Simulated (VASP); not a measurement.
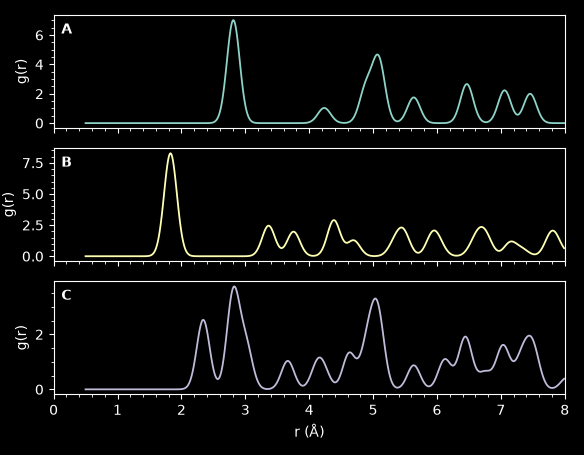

Element-resolved g(r), computed from the atomic positions of CoO2, each distance broadened by a Gaussian of σ = 0.10 Å. Structure used: an entry of the Crystallography Open Database, as set up for an electronic-structure calculation.

```
Co O
1.0
     2.82080    0.00000    0.00000
    -1.41040    2.44288    0.00000
     0.00000    0.00000    4.24030
Co O
1 2
Cartesian
  0.0000 0.0000 0.0000
  1.4104 0.8143 3.3922
  0.0000 1.6286 0.8481
```

The panels are unlabelled. Name the pair for each.

Answer. panel A is Co–Co (first distance 2.82 Å); panel B is Co–O (first distance 1.84 Å); panel C is O–O (first distance 2.35 Å).

Tabulate the first and second shells, merging distances less than 0.12 Å apart and averaging over sites.

Answer.
```csv
pair,first shell (Å),neighbours in it,second shell (Å),neighbours in the second
Co–Co,2.82,6 Co per Co,4.24,2
Co–O,1.84,6 O per Co,3.37,6
O–O,2.35,3 O per O,2.82,6
```

Run time: the PBE single point behind this (3 atoms in its input) took 63 s (wall time) on one MPI rank of Intel Xeon Platinum 8488C (Sapphire Rapids). Launch command: `mpirun -np 1 vasp_std > vasp.out`. The host was shared with other jobs, which can slow a run.
